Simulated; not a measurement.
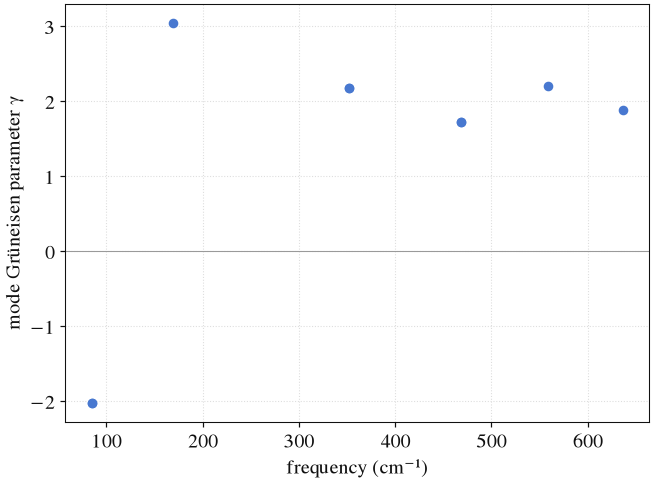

The plot gives the computed mode Grüneisen parameters against frequency for TaN, space group P6_3mc (No. 186).

The given structure:
```xyz
4
Lattice="3.1542 0.0000 0.0000 -1.5771 2.7316 0.0000 0.0000 0.0000 6.0997" Properties=species:S:1:pos:R:3 pbc="T T T"
Ta    0.0000    1.8211    0.1836
Ta    1.5771    0.9105    3.2335
N     0.0000    1.8211    2.1647
N     1.5771    0.9105    5.2146
```

How it was computed, with an electronic-structure code: mode Grüneisen parameters, minus d ln(frequency) over d ln(volume), from cells at 0.98 and 1.02 times the rest volume with shape and atoms relaxed, modes matched by rank; plane waves with PAW datasets, Γ-centred k mesh. Level: PBE, no spin polarisation.

```tsv
setting	value
wave cutoff	420 eV
k mesh	18×18×8
occupations	Fermi–Dirac
smearing width	0.15 eV
phonon method	linear response
q mesh	1×1×1
```

**What range do the mode Grüneisen parameters cover, and does any mode soften under pressure?**

They run from −2.02 to 3.05; 2 of the 9 modes have negative values and soften under compression.

Caveats: metal sensitive to the k mesh.

Run times: 6 timed runs behind this needed 2.5 to 12 min of wall time each (median 7.5 min), on one thread of AMD EPYC (Zen 3) or Intel Xeon Platinum 8375C (Ice Lake). The hosts were shared, and the program was a development build.
